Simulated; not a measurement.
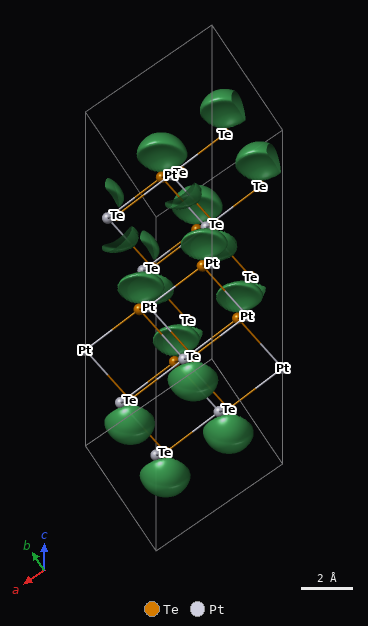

Te$_{2}$Pt (slab). Isosurface of the electron localisation function at 0.75 (green), seen at an oblique angle. Core shells and regions of very low density are left out. Sticks mark near contacts.

PAW files of the earlier set (soft_1).

These are results of an electronic-structure code, DFT PBE+D3(BJ), scalar-relativistic, plane waves, PAW, not measurements.

```
CELL_PARAMETERS angstrom
3.97349 0.00000 0.00000
-1.98675 3.44115 0.00000
0.00000 0.00000 23.13347
ATOMIC_POSITIONS crystal
Te 0.66667 0.33333 0.19452
Pt 0.00000 0.00000 0.25540
Te 0.33333 0.66667 0.31628
Te 0.50000 0.00000 0.49049
Pt 0.83333 0.66667 0.55137
Te 0.16667 0.33333 0.61225
```

Q: Identify the bonds, lone pairs and shells in this picture.

A: The ELF exceeds this value in four lobes on Te, pointing away from the bonds (lone pairs), counted in one cell of 6 atoms. Counts are for one cell; the picture repeats the cell along the surface. Profiles from the grid: Te–Pt (2.69 Å): the ELF is about 0.55 at the midpoint.

Q: Does the calculation give a band gap?

A: It is gapped, with a Kohn–Sham gap of 0.53 eV on the k-point mesh, an upper bound to the gap of this method.

Run time: the PBE+D3(BJ) single point behind this (6 atoms in its input) needed 54 s (wall time) on one thread of Intel Xeon Platinum 8259CL (Skylake/Cascade Lake), with a peak memory of 0.71 GiB. Launch command: `dft run input.yaml --threads 1 --pin off --max-ram 3072MiB --backend cpu --events-out ev --progress --plain --runs-dir out`. The host was shared, and the program was a development build.
